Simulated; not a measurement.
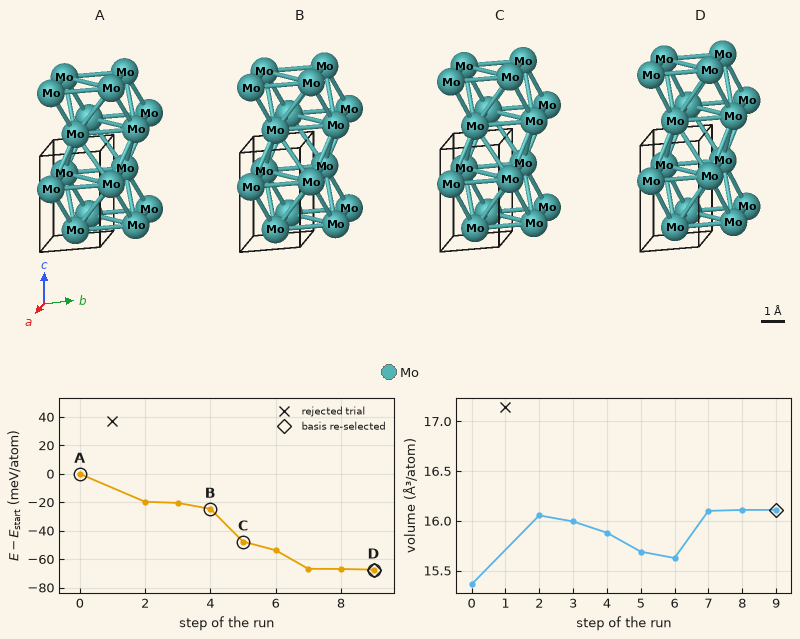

Frames of a relaxation of crystalline Mo (a generated structure, set up in P6_3/mmc) (coarse preliminary run), marked on the history of the run. A ball-and-stick model of the cell of the calculation, repeated 2 × 2 × 2 with one cell outlined, seen slightly off an axis.

Case: Ru → Mo on all its sites, cell and atoms relaxed.

The calculation used DFT PBE, scalar-relativistic, plane waves, PAW. (plane-wave cutoff 420 eV; k-point mesh 12 × 12 × 4; occupations gaussian; smearing width 0.1 eV; no spin polarisation; cell and atoms relaxed; force threshold 0.05 eV/Å; at most 60 steps)

**What happens along the run?**

The atoms keep their places relative to the cell (all moves are under 0.005 Å). The volume changes by +4.9 %, with a = b 2.821 → 2.748 Å (−2.6 %), c 4.457 → 4.926 Å (+10.5 %). Some distances before and after: Mo–Mo 2.760 → 2.930 Å, Mo–Mo 2.821 → 2.748 Å. The space group stays P6_3/mmc (No. 194). The energy falls by 67.3 meV per atom in 7 accepted moves (9 points after the start). All forces vanish by symmetry, so only the cell relaxes. The pressure goes from 10.15 to 0.03 GPa. The line search rejected the trial step at point 1 of the run, counted from 0. At 1 point the geometry stayed and the basis and grid were re-selected for the new cell (energy shift of 0.5 meV per atom at most each time). The run took 19 s on 1 thread of Intel(R) Xeon(R) Platinum 8259CL CPU @ 2.50GHz (Skylake/Cascade Lake), on a shared host, peak memory 0.37 GiB. Energy changes below include the shifts from bases selected anew. From step 0 to 4: volume +3.4 %, energy −24.6 meV per atom. From step 4 to 5: volume −1.2 %, energy −23.0 meV per atom. From step 5 to 9: volume +2.7 %, energy −19.7 meV per atom.

```tsv
step	E − E(0), meV/atom	pressure, GPa	volume, Å³/atom	note
0	0.00	10.15	15.362	
1	36.85	-14.46	17.147	rejected
2	-19.61	-1.13	16.055	
3	-20.42	-0.23	15.994	
4	-24.60	1.74	15.881	
5	-47.63	5.73	15.691	
6	-53.69	8.10	15.627	
7	-66.76	0.02	16.101	
8	-66.89	-0.02	16.110	
9	-67.35	0.03	16.110	same geometry, new basis
```
